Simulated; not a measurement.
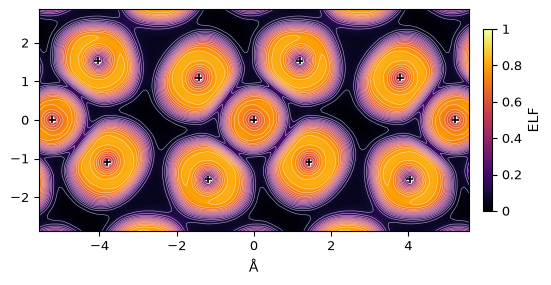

The ELF on a plane through atoms (crosses mark nuclei in the plane).

These are results of DFT PBE, scalar-relativistic, plane waves, PAW, not measurements.

Candidates:
A. Mo, a = 3.16 Å, b = 4.47 Å, c = 11.14 Å, α = 90.00°, β = 90.00°, γ = 90.00°. Space group Cmme; a point of a scan over the structure, not its minimum; not relaxed (largest force 0.5 eV/Å); computed pressure about −9 GPa in this cell; computed without spin polarisation; PAW files of the earlier set (soft_1).
B. TiO₂, a = 4.50 Å, b = 4.50 Å, c = 2.65 Å, α = 90.00°, β = 90.00°, γ = 90.00°. Space group P4₂/mnm; a point of a scan over the structure, not its minimum; not relaxed (largest force 1.9 eV/Å); computed pressure about 65 GPa in this cell; computed without spin polarisation; PAW files of the earlier set (soft_1).
C. GeSb₂Te₄, a = 6.12 Å, b = 6.12 Å, c = 12.13 Å, α = 90.00°, β = 90.00°, γ = 90.00°. Space group I-4m2; a point of a scan over the structure, not its minimum; a structure from a database of computed crystals, not necessarily the ambient phase; changed on purpose from its base cell (shift of Te4 along [0 0 1], its symmetry partners moved alike: -0.075 A in the relaxed cell; c/a of the conventional cell at fixed volume 1.9834); not relaxed (largest force 0.3 eV/Å); PAW files of the earlier set (soft_1).

Which system is this?

Candidate B: TiO₂ on the (111) plane of the conventional cell, which holds Ti and O. Ti–O (1.82 Å): the ELF peaks at about 0.80 in the valence shell of O, 0.5 Å from its nucleus, and drops to about 0.20 between the two atoms: no localised pair shows between them. Ti–O (1.94 Å): the ELF peaks at about 0.85 in the valence shell of O, 0.6 Å from its nucleus, and drops to about 0.15 between the two atoms: no localised pair shows between them.

Time and hardware: 3 timed runs behind this (PBE single point; inputs of 4 to 7 atoms) needed 13 s to 1.7 min of wall time each, on 2 to 4 threads of Arm Neoverse N1. Launch command of the longest: `dft run input.yaml --threads 4 --pin off --max-ram 8192MiB --backend cpu --events-out ev --progress --plain --runs-dir out`. The hosts were shared with other jobs. The program was a development build.
